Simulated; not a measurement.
Geometry relaxation, with input and output: ZrO$_{2}$ (part 3 of 3)

Continued. System: ZrO$_{2}$ (P2₁/c, 12 atoms in the cell). Method: DFT PBEsol, scalar-relativistic, plane waves, PAW, no spin polarisation; cutoff 420 eV, 4×4×4 k-mesh, Gaussian smearing of 0.02 eV. The structure derives from a Materials Project entry.

Geometry of the input (Å; fractional positions):
```
5.1540  0.0000  0.0000
0.0000  5.2281  0.0000
-0.8739  0.0000  5.2576
Zr 0.7237  0.9579  0.7904
Zr 0.7237  0.5421  0.2904
Zr 0.2763  0.4579  0.7096
Zr 0.2763  0.0421  0.2096
O  0.0692  0.1663  0.8438
O  0.0692  0.3337  0.3438
O  0.5507  0.2574  0.0214
O  0.4493  0.7574  0.4786
O  0.5507  0.2426  0.5214
O  0.4493  0.7426  0.9786
O  0.9308  0.6663  0.6562
O  0.9308  0.8337  0.1562
```

## Trajectory as extended XYZ (Å, eV, eV/Å), 9 frames, from step=1 to step=9
```
12
Lattice="5.1540 0.0000 0.0000 0.0000 5.2281 0.0000 -0.8739 0.0000 5.2576" Properties=species:S:1:pos:R:3:forces:R:3 step=1 energy=-21023.06621 pressure_GPa=-3.25
Zr    3.0392    5.0078    4.1556   -0.0380  -0.0676   0.0157
Zr    3.4761    2.8344    1.5268   -0.0380   0.0676   0.0157
Zr    0.8040    2.3937    3.7308    0.0380  -0.0676  -0.0157
Zr    1.2409    0.2203    1.1020    0.0380   0.0676  -0.0157
O    -0.3807    0.8694    4.4365   -0.0079  -0.0078   0.0295
O     0.0562    1.7447    1.8077   -0.0079   0.0078   0.0295
O     2.8196    1.3458    0.1125   -0.0432   0.0008   0.0084
O     1.8975    3.9599    2.5163    0.0432   0.0008  -0.0084
O     2.3827    1.2682    2.7413   -0.0432  -0.0008   0.0084
O     1.4605    3.8823    5.1451    0.0432  -0.0008  -0.0084
O     4.2239    3.4834    3.4499    0.0079  -0.0078  -0.0295
O     4.6608    4.3587    0.8211    0.0079   0.0078  -0.0295
12
Lattice="5.1211 0.0000 -0.0057 0.0000 5.2023 0.0000 -0.8741 0.0000 5.2233" Properties=species:S:1:pos:R:3:forces:R:3 step=2 energy=-21023.09689 pressure_GPa=0.87
Zr    3.0095    4.9779    4.1243    0.0455  -0.0204   0.0043
Zr    3.4466    2.8255    1.5126    0.0455   0.0204   0.0043
Zr    0.8004    2.3768    3.7049   -0.0455  -0.0204  -0.0043
Zr    1.2374    0.2244    1.0933   -0.0455   0.0204  -0.0043
O    -0.3852    0.8622    4.4037    0.0413   0.0103  -0.0025
O     0.0519    1.7390    1.7921    0.0413  -0.0103  -0.0025
O     2.8083    1.3380    0.1082   -0.0261   0.0164  -0.0301
O     1.8757    3.9391    2.4977    0.0261   0.0164   0.0301
O     2.3712    1.2632    2.7198   -0.0261  -0.0164  -0.0301
O     1.4386    3.8643    5.1094    0.0261  -0.0164   0.0301
O     4.1951    3.4633    3.4255   -0.0413   0.0103   0.0025
O     4.6321    4.3401    0.8138   -0.0413  -0.0103   0.0025
12
Lattice="5.1284 0.0000 -0.0074 0.0000 5.2067 0.0000 -0.8771 0.0000 5.2319" Properties=species:S:1:pos:R:3:forces:R:3 step=3 energy=-21023.09647 pressure_GPa=0.04
Zr    3.0144    4.9836    4.1308   -0.0127  -0.0228  -0.0067
Zr    3.4530    2.8264    1.5148   -0.0127   0.0228  -0.0067
Zr    0.7984    2.3803    3.7097    0.0127  -0.0228   0.0067
Zr    1.2369    0.2231    1.0937    0.0127   0.0228   0.0067
O    -0.3849    0.8631    4.4105   -0.0062  -0.0110   0.0045
O     0.0537    1.7402    1.7945   -0.0062   0.0110   0.0045
O     2.8084    1.3401    0.1065   -0.0005   0.0063  -0.0109
O     1.8815    3.9434    2.5020    0.0005   0.0063   0.0109
O     2.3699    1.2633    2.7225   -0.0005  -0.0063  -0.0109
O     1.4429    3.8666    5.1180    0.0005  -0.0063   0.0109
O     4.1976    3.4665    3.4300    0.0062  -0.0110  -0.0045
O     4.6362    4.3436    0.8140    0.0062   0.0110  -0.0045
12
Lattice="5.1309 0.0000 -0.0059 0.0000 5.2080 0.0000 -0.8760 0.0000 5.2291" Properties=species:S:1:pos:R:3:forces:R:3 step=4 energy=-21023.09650 pressure_GPa=-0.04
Zr    3.0171    4.9837    4.1294   -0.0067  -0.0141  -0.0009
Zr    3.4551    2.8283    1.5148   -0.0067   0.0141  -0.0009
Zr    0.7998    2.3797    3.7084    0.0067  -0.0141   0.0009
Zr    1.2378    0.2243    1.0938    0.0067   0.0141   0.0009
O    -0.3842    0.8620    4.4079    0.0088  -0.0008   0.0006
O     0.0538    1.7420    1.7933    0.0088   0.0008   0.0006
O     2.8100    1.3409    0.1067   -0.0092  -0.0004  -0.0103
O     1.8829    3.9449    2.5019    0.0092  -0.0004   0.0103
O     2.3720    1.2631    2.7213   -0.0092   0.0004  -0.0103
O     1.4449    3.8671    5.1165    0.0092   0.0004   0.0103
O     4.2011    3.4660    3.4299   -0.0088  -0.0008  -0.0006
O     4.6391    4.3460    0.8153   -0.0088   0.0008  -0.0006
12
Lattice="5.1302 0.0000 -0.0085 0.0000 5.2098 0.0000 -0.8785 0.0000 5.2265" Properties=species:S:1:pos:R:3:forces:R:3 step=5 energy=-21023.09694 pressure_GPa=-0.02
Zr    3.0137    4.9839    4.1259    0.0073   0.0027   0.0028
Zr    3.4529    2.8308    1.5127    0.0073  -0.0027   0.0028
Zr    0.7988    2.3790    3.7054   -0.0073   0.0027  -0.0028
Zr    1.2381    0.2259    1.0921   -0.0073  -0.0027  -0.0028
O    -0.3836    0.8574    4.4010    0.0006  -0.0031   0.0015
O     0.0556    1.7475    1.7877    0.0006   0.0031   0.0015
O     2.8099    1.3421    0.1023    0.0014   0.0008   0.0031
O     1.8811    3.9470    2.5025   -0.0014   0.0008  -0.0031
O     2.3707    1.2628    2.7156    0.0014  -0.0008   0.0031
O     1.4419    3.8677    5.1157   -0.0014  -0.0008  -0.0031
O     4.1961    3.4623    3.4303   -0.0006  -0.0031  -0.0015
O     4.6354    4.3524    0.8171   -0.0006   0.0031  -0.0015
12
Lattice="5.1286 0.0000 -0.0065 0.0000 5.2113 0.0000 -0.8762 0.0000 5.2246" Properties=species:S:1:pos:R:3:forces:R:3 step=6 energy=-21023.09717 pressure_GPa=0.01
Zr    3.0145    4.9858    4.1260    0.0006   0.0019  -0.0017
Zr    3.4525    2.8312    1.5137    0.0006  -0.0019  -0.0017
Zr    0.7999    2.3801    3.7045   -0.0006   0.0019   0.0017
Zr    1.2380    0.2255    1.0922   -0.0006  -0.0019   0.0017
O    -0.3789    0.8538    4.3967   -0.0032  -0.0027   0.0003
O     0.0592    1.7518    1.7844   -0.0032   0.0027   0.0003
O     2.8095    1.3431    0.1034    0.0018  -0.0022  -0.0004
O     1.8811    3.9488    2.5024   -0.0018  -0.0022   0.0004
O     2.3714    1.2625    2.7157    0.0018   0.0022  -0.0004
O     1.4430    3.8681    5.1148   -0.0018   0.0022   0.0004
O     4.1933    3.4595    3.4338    0.0032  -0.0027  -0.0003
O     4.6314    4.3574    0.8215    0.0032   0.0027  -0.0003
12
Lattice="5.1286 0.0000 -0.0065 0.0000 5.2113 0.0000 -0.8762 0.0000 5.2246" Properties=species:S:1:pos:R:3:forces:R:3 step=7 energy=-21023.08847 pressure_GPa=-0.10
Zr    3.0145    4.9858    4.1260    0.0002   0.0020  -0.0018
Zr    3.4525    2.8312    1.5137    0.0002  -0.0020  -0.0018
Zr    0.7999    2.3801    3.7045   -0.0002   0.0020   0.0018
Zr    1.2380    0.2255    1.0922   -0.0002  -0.0020   0.0018
O    -0.3789    0.8538    4.3967   -0.0031  -0.0028   0.0003
O     0.0592    1.7518    1.7844   -0.0031   0.0028   0.0003
O     2.8095    1.3431    0.1034    0.0019  -0.0022  -0.0006
O     1.8811    3.9488    2.5024   -0.0019  -0.0022   0.0006
O     2.3714    1.2625    2.7157    0.0019   0.0022  -0.0006
O     1.4430    3.8681    5.1148   -0.0019   0.0022   0.0006
O     4.1933    3.4595    3.4338    0.0031  -0.0028  -0.0003
O     4.6314    4.3574    0.8215    0.0031   0.0028  -0.0003
12
Lattice="5.1282 0.0000 -0.0074 0.0000 5.2113 0.0000 -0.8770 0.0000 5.2223" Properties=species:S:1:pos:R:3:forces:R:3 step=8 energy=-21023.08886 pressure_GPa=-0.00
Zr    3.0133    4.9859    4.1235    0.0001  -0.0003  -0.0001
Zr    3.4519    2.8310    1.5123    0.0001   0.0003  -0.0001
Zr    0.7993    2.3803    3.7026   -0.0001  -0.0003   0.0001
Zr    1.2378    0.2254    1.0914   -0.0001   0.0003   0.0001
O    -0.3787    0.8517    4.3928    0.0011   0.0006  -0.0002
O     0.0598    1.7539    1.7816    0.0011  -0.0006  -0.0002
O     2.8098    1.3431    0.1022    0.0004   0.0000  -0.0002
O     1.8799    3.9487    2.5016   -0.0004   0.0000   0.0002
O     2.3713    1.2625    2.7133    0.0004   0.0000  -0.0002
O     1.4414    3.8682    5.1128   -0.0004   0.0000   0.0002
O     4.1914    3.4573    3.4333   -0.0011   0.0006   0.0002
O     4.6299    4.3596    0.8222   -0.0011  -0.0006   0.0002
12
Lattice="5.1282 0.0000 -0.0074 0.0000 5.2113 0.0000 -0.8770 0.0000 5.2223" Properties=species:S:1:pos:R:3:forces:R:3 step=9 energy=-21023.08855 pressure_GPa=-0.01
Zr    3.0133    4.9859    4.1235    0.0002  -0.0002  -0.0001
Zr    3.4519    2.8310    1.5123    0.0002   0.0002  -0.0001
Zr    0.7993    2.3803    3.7026   -0.0002  -0.0002   0.0001
Zr    1.2378    0.2254    1.0914   -0.0002   0.0002   0.0001
O    -0.3787    0.8517    4.3928    0.0011   0.0006  -0.0002
O     0.0598    1.7539    1.7816    0.0011  -0.0006  -0.0002
O     2.8098    1.3431    0.1022    0.0004   0.0000  -0.0002
O     1.8799    3.9487    2.5016   -0.0004   0.0000   0.0002
O     2.3713    1.2625    2.7133    0.0004   0.0000  -0.0002
O     1.4414    3.8682    5.1128   -0.0004   0.0000   0.0002
O     4.1914    3.4573    3.4333   -0.0011   0.0006   0.0002
O     4.6299    4.3596    0.8222   -0.0011  -0.0006   0.0002
```

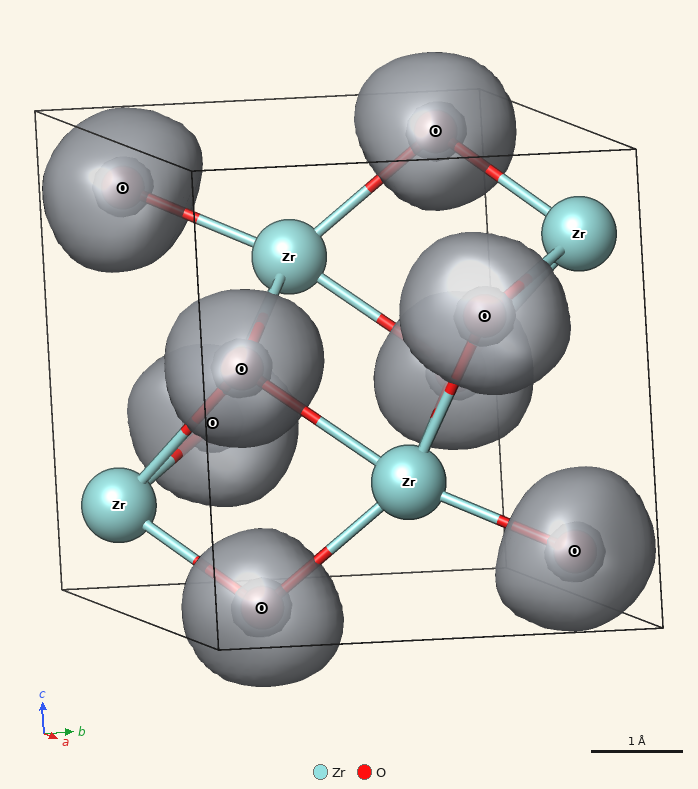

Fig. 1: Isosurface of the electron localisation function at 0.65 (grey), seen slightly off an axis. Core shells and regions of very low density are left out. Sticks mark near contacts. The outline is the cell set on symmetry axes. Values along some short contacts: Zr–O (2.05 Å): the ELF peaks at about 0.80 in the valence shell of O, 0.6 Å from its nucleus, and drops to about 0.25 between the two atoms. Zr–O (2.15 Å): the ELF peaks at about 0.85 in the valence shell of O, 0.6 Å from its nucleus, and drops to about 0.20 between the two atoms. The fields are those of the smooth PAW valence density.

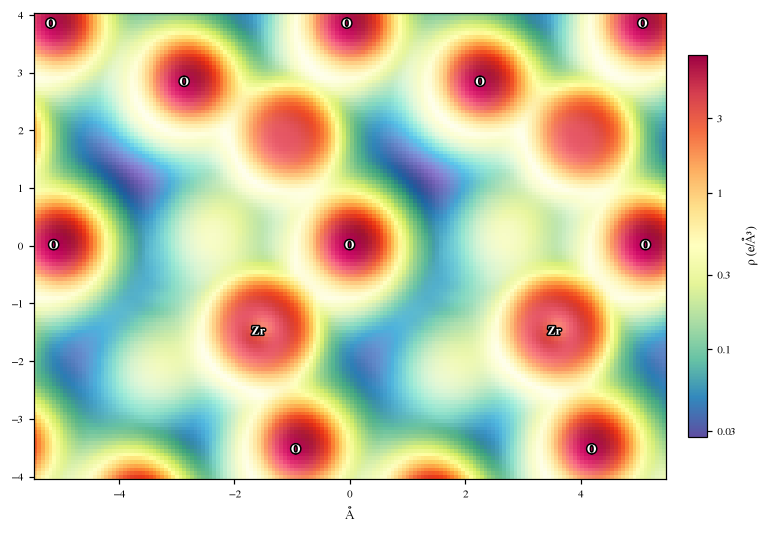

Fig. 2: Valence charge density (pseudo) on the (011) plane of the conventional cell. The section cuts through Zr and O sites. Zr–O (2.17 Å): ρ at the midpoint is about 0.58 e/Å³. Away from the nuclei the density in this plane falls to 0.03 e/Å³ at its lowest.

The PBEsol cell relaxation behind this (12 atoms in its input) took 24 s (wall time) on 8 threads of Arm Neoverse V1, with a peak memory of 0.82 GiB. Command: `dft run input.yaml --threads 8 --pin off --max-ram 16384MiB --backend cpu --events-out ev --progress --plain --runs-dir out`. The host was shared, and the program was a development build.
